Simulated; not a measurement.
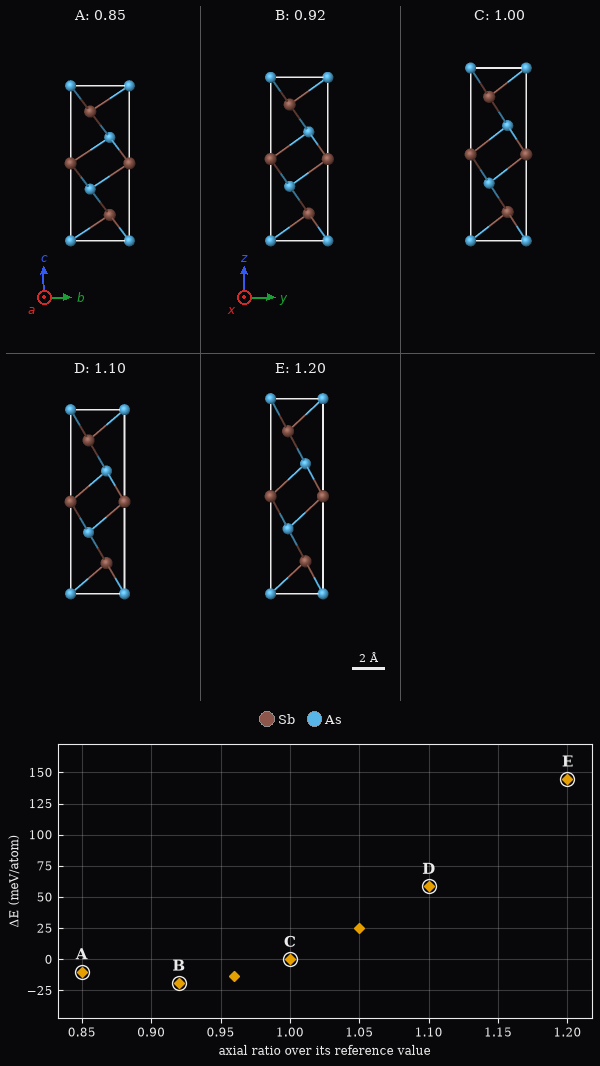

A scan of crystalline SbAs (R-3m): the ratio of the cell's length along z to its lengths across, counted as 1 for the reference, is changed at fixed volume (a c/a path), with the atoms kept at their fractional coordinates. x, y and z are the Cartesian axes of the input. The lettered frames are marked on the plot. A ball-and-stick model of the conventional cell (3 times the calculation's cell), repeated 1 × 1 × 1 with one cell outlined, seen along the a axis. Lengths and directions refer to the drawn axes.

Method: DFT LDA, scalar-relativistic, plane waves, PAW. Set-up: plane-wave cutoff 420 eV; k-point mesh 18 × 18 × 18; occupations gaussian; smearing width 0.15 eV; no spin polarisation. Energies (free energies at the smearing named) are counted from the cell as listed in its source, which wasn't relaxed.

**What does the scan show?**

Of the computed points the lowest is at the relative ratio 0.92, −19.1 meV/atom. At the ends of the scan the energy is −9.9 meV/atom (0.85) and 144.7 meV/atom (1.20). The unrelaxed reference is under a pressure of −5.3 GPa. The distortion keeps the space group R-3m. At the relative ratio 1.20 the cell of the drawing goes a 4.025 → 3.788 Å, b 4.025 → 3.788 Å, c 10.837 → 12.238 Å.

The computed points:

```csv
axial ratio over its reference value,ΔE (meV/atom)
0.85,−9.9
0.92,−19.1
0.96,−13.2
1.00,0.0
1.05,25.0
1.10,58.6
1.20,144.7
```

Timing: 7 of the runs behind this (LDA single point; inputs of 2 atoms) took 13 to 18 s of wall time each (median 14 s), on one thread (processor not recorded). The program was a development build.
